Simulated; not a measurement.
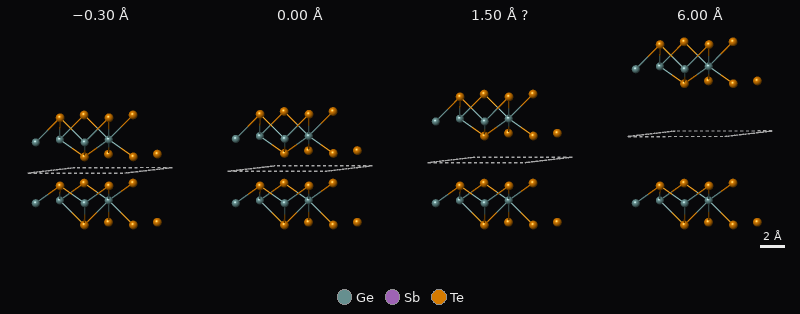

A scan of crystalline Ge2Sb2Te5 (P-3m1): the crystal is pulled apart rigidly along the normal of the (0 0 1) plane of the conventional cell, at a cut between a plane of Te below and one of Te above, 2.71 Å apart. One cut stands in each cell, which starts 17.1 Å high; nothing is relaxed, and the dashed outline marks the cut. Style: ball-and-stick. Shown: the layers on both sides of the cut, from the side, nearly along the cut plane.

Computed with DFT PBEsol, scalar-relativistic, plane waves, PAW. (plane-wave cutoff 420 eV; k-point mesh 11 × 11 × 3; occupations gaussian; smearing width 0.15 eV; no spin polarisation). Energies (free energies at the smearing named) are counted from the relaxed crystal.

```json
{"opening (Å)": "−0.30", "ΔE per area (J/m²)": "0.037"}
{"opening (Å)": "0.00", "ΔE per area (J/m²)": "0.000"}
{"opening (Å)": "0.25", "ΔE per area (J/m²)": "0.014"}
{"opening (Å)": "0.50", "ΔE per area (J/m²)": "0.043"}
{"opening (Å)": "0.75", "ΔE per area (J/m²)": "0.074"}
{"opening (Å)": "1.00", "ΔE per area (J/m²)": "0.101"}
{"opening (Å)": "1.50", "ΔE per area (J/m²)": "?"}
{"opening (Å)": "2.00", "ΔE per area (J/m²)": "0.162"}
{"opening (Å)": "3.00", "ΔE per area (J/m²)": "0.175"}
{"opening (Å)": "4.50", "ΔE per area (J/m²)": "0.179"}
{"opening (Å)": "6.00", "ΔE per area (J/m²)": "0.179"}
```

One row is withheld. What is its energy?

Answer. A straight line between the two neighbours gives 0.132 J/m². A cubic through the four nearest rows (0.75, 1.00, 2.00, 3.00) gives, with Lagrange weights, (−0.5333)(0.074) + (1.1250)(0.101) + (0.4500)(0.162) + (−0.0417)(0.175) = 0.140 J/m². The calculation gives 0.141 J/m², so the cubic is 0.001 J/m² too low and the straight line 0.009 J/m² too low, as the curve bends downwards here.

The whole profile:

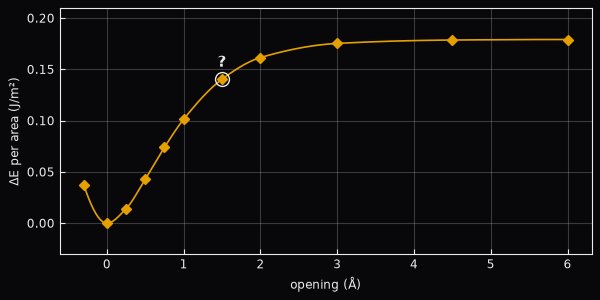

Limits of the set-up: layers or molecules are held without a dispersion correction, so any spacing between them is unreliable.

Timing: 11 of the runs behind this (PBEsol single point; inputs of 9 atoms) took 23 to 34 s of wall time each (median 27 s), on 2 threads of Intel Xeon Platinum 8375C (Ice Lake). Launch command: `dft run input.yaml --threads 2 --pin off --max-ram 5120MiB --backend cpu --events-out ev --progress --plain --runs-dir out`. The hosts were shared with other jobs. The program was a development build.
